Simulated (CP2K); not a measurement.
# Ge$_{2}$Mo: 6 runs along one coordinate

System: Ge$_{2}$Mo (I4/mmm, 3 atoms in the cell).
Method: Kohn-Sham DFT of a periodic cell, PBEsol, GTH-PBE with UZH-TZVP basis, no spin polarisation (CP2K 2026.2).

The 6 runs differ only in the geometry, by an even scaling of the cell at fixed fractional positions. The structure derives from a Materials Project entry.

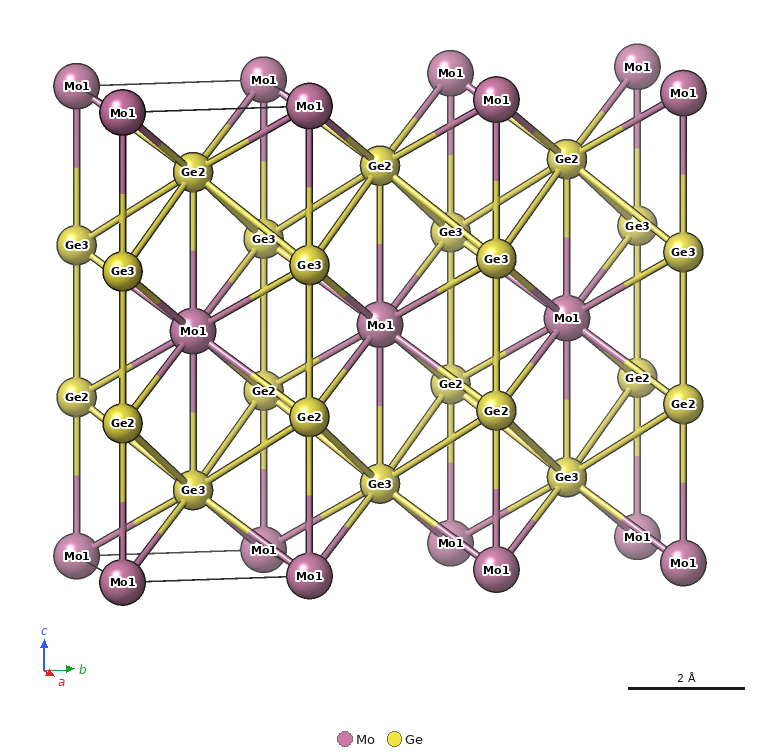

Figure 1. The structure of run 4 (ball-and-stick view of the cell 2 times as large as that of the calculation, set on its symmetry axes, repeated 1 × 3 × 1, seen slightly off an axis; atoms are numbered from 1 in the order of the input). An atom can appear more than once, as a periodic image.

### Input of run 4
```
&GLOBAL
  PROJECT ge2mo_eos
  RUN_TYPE ENERGY_FORCE
  PRINT_LEVEL LOW
&END GLOBAL
&FORCE_EVAL
  METHOD QS
  STRESS_TENSOR ANALYTICAL
  &DFT
    BASIS_SET_FILE_NAME BASIS_MOLOPT_UZH
    POTENTIAL_FILE_NAME POTENTIAL_UZH
    WFN_RESTART_FILE_NAME previous-RESTART.kp
    &MGRID
      CUTOFF 450
      REL_CUTOFF 60
      NGRIDS 4
    &END MGRID
    &QS
      METHOD GPW
      EPS_DEFAULT 1.0E-10
    &END QS
    &KPOINTS
      SCHEME MONKHORST-PACK 11 11 11
      GAMMA_CENTERED T
      SYMMETRY T
      SYMMETRY_BACKEND SPGLIB
    &END KPOINTS
    &SCF
      SCF_GUESS RESTART
      EPS_SCF 1.0E-6
      MAX_SCF 100
      ADDED_MOS 15
      CHOLESKY OFF
      EPS_EIGVAL 1.0E-7
      &DIAGONALIZATION ON
        ALGORITHM STANDARD
      &END DIAGONALIZATION
      &MIXING ON
        METHOD BROYDEN_MIXING
        ALPHA 0.4
        BETA 1.5
        NBUFFER 8
      &END MIXING
      &SMEAR ON
        METHOD FERMI_DIRAC
        ELECTRONIC_TEMPERATURE [K] 580.226
      &END SMEAR
    &END SCF
    &XC
      &XC_FUNCTIONAL
        &GGA_X_PBE_SOL
        &END GGA_X_PBE_SOL
        &GGA_C_PBE_SOL
        &END GGA_C_PBE_SOL
      &END XC_FUNCTIONAL
    &END XC
    &PRINT
      &KPOINTS ON
      &END KPOINTS
      &MULLIKEN ON
      &END MULLIKEN
      &MO ON
        ENERGIES T
        OCCUPATION_NUMBERS T
        &EACH
          QS_SCF 0
        &END EACH
        ADD_LAST NUMERIC
      &END MO
    &END PRINT
  &END DFT
  &SUBSYS
    &CELL
      A 4.7499412444 0.0000000000 0.0000000000
      B 2.3982957633 4.1000145434 0.0000000000
      C -3.5741185039 -2.0500072717 2.3632792749
      PERIODIC XYZ
    &END CELL
    &COORD
      SCALED
      Mo  0.0000000000 0.0000000000 0.0000000000
      Ge  0.3383257100 0.3383257100 0.0000000000
      Ge  0.6616742900 0.6616742900 0.0000000000
    &END COORD
    &KIND Mo
      BASIS_SET TZVP-MOLOPT-PBE-GTH-q14
      POTENTIAL GTH-PBE-q14
    &END KIND
    &KIND Ge
      BASIS_SET TZVP-MOLOPT-PBE-GTH-q4
      POTENTIAL GTH-PBE-q4
    &END KIND
    &PRINT
      &ATOMIC_COORDINATES ON
      &END ATOMIC_COORDINATES
      &CELL ON
      &END CELL
      &SYMMETRY ON
      &END SYMMETRY
    &END PRINT
  &END SUBSYS
  &PRINT
    &FORCES ON
    &END FORCES
    &STRESS_TENSOR ON
    &END STRESS_TENSOR
  &END PRINT
&END FORCE_EVAL
```

Command:
```bash
OMP_NUM_THREADS=1 cp2k.psmp -i ge2mo_eos.inp -o ge2mo_eos.out
```

Lattice vectors (Å) and fractional positions of run 4:
```
   4.749941    0.000000    0.000000
   2.398296    4.100015    0.000000
  -3.574119   -2.050007    2.363279
Mo  0.000000  0.000000  0.000000
Ge  0.338326  0.338326  0.000000
Ge  0.661674  0.661674  0.000000
```

Run 2 differs from it as follows:
```diff
-      A 4.7499412444 0.0000000000 0.0000000000
-      B 2.3982957633 4.1000145434 0.0000000000
-      C -3.5741185039 -2.0500072717 2.3632792749
+      A 4.6549168176 0.0000000000 0.0000000000
+      B 2.3503169214 4.0179921537 0.0000000000
+      C -3.5026168695 -2.0089960769 2.3160009515
```

### Results, with one run withheld

| run | volume per atom (Å³) | free energy per atom, from the lowest run given (meV) | pressure (GPa) |
| --- | --- | --- | --- |
| 1 | 14.138 | 56.10 | 16.49 |
| 2 | 14.439 | ? | ? |
| 3 | 14.740 | 12.33 | 7.16 |
| 4 | 15.341 | 0.00 | −0.32 |
| 5 | 15.642 | 3.62 | −3.48 |
| 6 | 15.943 | 12.87 | −6.31 |

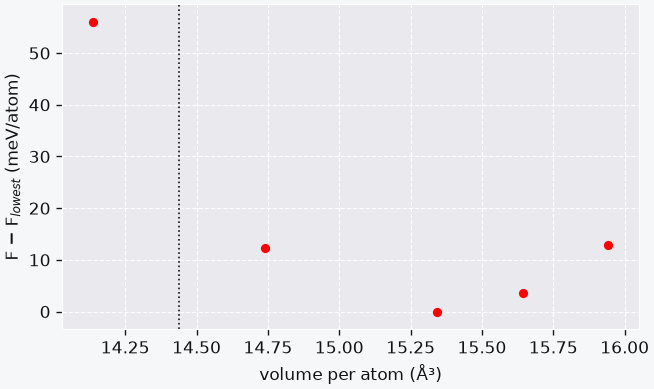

Figure 2. Free energy per atom of the runs given; the dotted line marks run 2.

Fit the runs given and predict run 2.

A cubic polynomial in V^(−2/3) (the Birch–Murnaghan form), fitted to the 5 runs given, misses them by under 0.01 meV per atom. With x = V^(−2/3) − 0.16342 Å⁻², it reads F = 1.0846 + 1770.1 x + 7.0763e+05 x² + 1.2547e+06 x³ (meV per atom). At run 2 it gives 29.84 meV per atom, and the run itself gives 29.84. The slope of the fit gives a pressure −dF/dV of 11.56 GPa there, and the run prints 11.57 GPa. The fit has its minimum at 15.313 Å³ per atom, where V d²F/dV² gives 172 GPa. Cell shape and fractional positions are held, so this is the stiffness under even scaling; the relaxed bulk modulus wasn't computed.

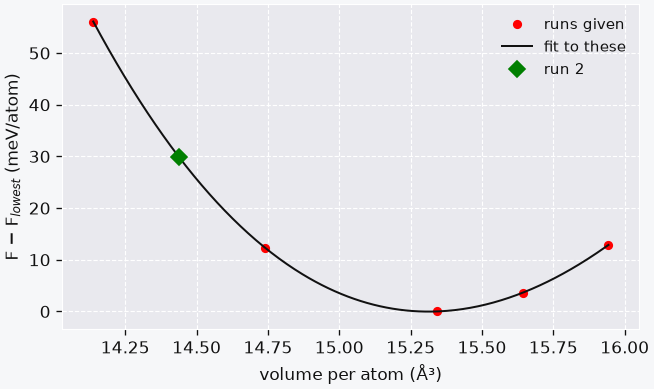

Figure 3. The fit and the withheld run.

### Some lines of the output (run 2)
```
[...]
 CELL| Volume [angstrom^3]:                                            43.317137
 CELL_REF| Volume [angstrom^3]:                                        43.317137
                        Smear method:                                FERMI_DIRAC
  Step     Update method      Time    Convergence         Total energy    Change
  Fermi energy:                                                 0.45473207420347
  Total energy:                                               -75.60468173773768
  Total energy (extrapolated to T->0):                        -75.60458446254631
 MO| E(Fermi):            0.454732 a.u.         12.373889 eV
 MO| Band gap:            0.116574 a.u.          3.172149 eV
 MO| Band gap:            0.106673 a.u.          2.902730 eV
```

Time and hardware: 6 timed runs behind this (PBEsol single point; inputs of 3 atoms) took 98 s to 1.9 min of wall time each (median 1.8 min), on one thread of Arm Neoverse V1. The hosts were shared with other jobs, which can slow a run.
